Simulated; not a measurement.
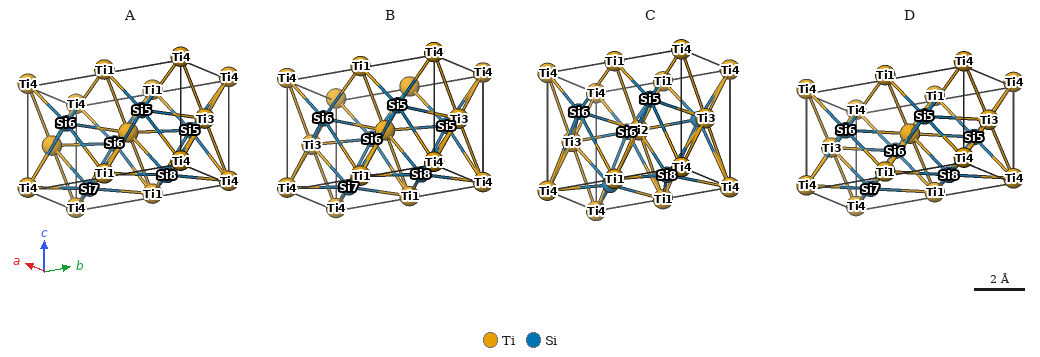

4 geometries from one relaxation of crystalline TiSi (set up in Pmm2) (coarse preliminary run), in shuffled order. The picture is a ball-and-stick view of the cell of the calculation, seen from a free direction.

Theory: DFT r2SCAN, scalar-relativistic, plane waves, PAW. Settings: plane-wave cutoff 500 eV; k-point mesh 6 × 4 × 4; occupations gaussian; smearing width 0.1 eV; no spin polarisation; cell and atoms relaxed; force threshold 0.05 eV/Å; at most 80 steps.

Order the frames from highest to lowest energy.

C, B, A, D. They are steps 0, 2, 3, 9, at +441 meV per atom, +78.9 meV per atom, +29.4 meV per atom relative to the last. The largest moves relative to the cell, 0.33 Å, are those of Si5 and Si6. Si5 goes roughly along [0 −1 −3]. Largest moves by element: Si 0.33 Å, Ti 0.21 Å. Cell: a 3.618 → 3.694 Å (+2.1 %), b 6.492 → 7.633 Å (+17.6 %), c 4.973 → 4.069 Å (−18.2 %). Volume −1.8 %. Among the contacts that change: Si7–Si8 2.753 → 3.817 Å, Si5–Si6 3.038 → 3.817 Å, Ti1–Si5 3.556 → 2.790 Å, Ti4–Si5 3.460 → 2.789 Å. Among the angles between lasting bonds that change: Ti2–Si6–Ti3 151.1° → 180.0°, Ti3–Si6–Ti4 78.7° → 60.6°, Ti1–Si6–Ti2 73.8° → 60.6°. The space group (tolerance 0.01 Å) goes from Pmm2 (No. 25) to Cmmm (No. 65). The energy falls by 441 meV per atom in 7 accepted moves (9 points after the start). The largest force component goes from 3.4 to 0.0044 eV/Å. Pressure: 16.58 GPa at the start and 0.00 GPa at the end. The line search rejected the trial step at point 5 of the run, counted from 0. The SCF was repeated once at an unchanged geometry on a basis and grid sized afresh for the cell, which shifted the energy by 0.4 meV per atom at most.

Timing: a run of the r2SCAN cell relaxation behind this (8 atoms in its input) took 3.3 min of wall time on 2 threads of Arm Neoverse V2, with a peak memory of 0.63 GiB. The command was `dft run input.yaml --threads 2 --pin off --max-ram 5120MiB --backend cpu --events-out ev --progress --plain --runs-dir out`. The host was shared, so the time is rough. The program was a development build.
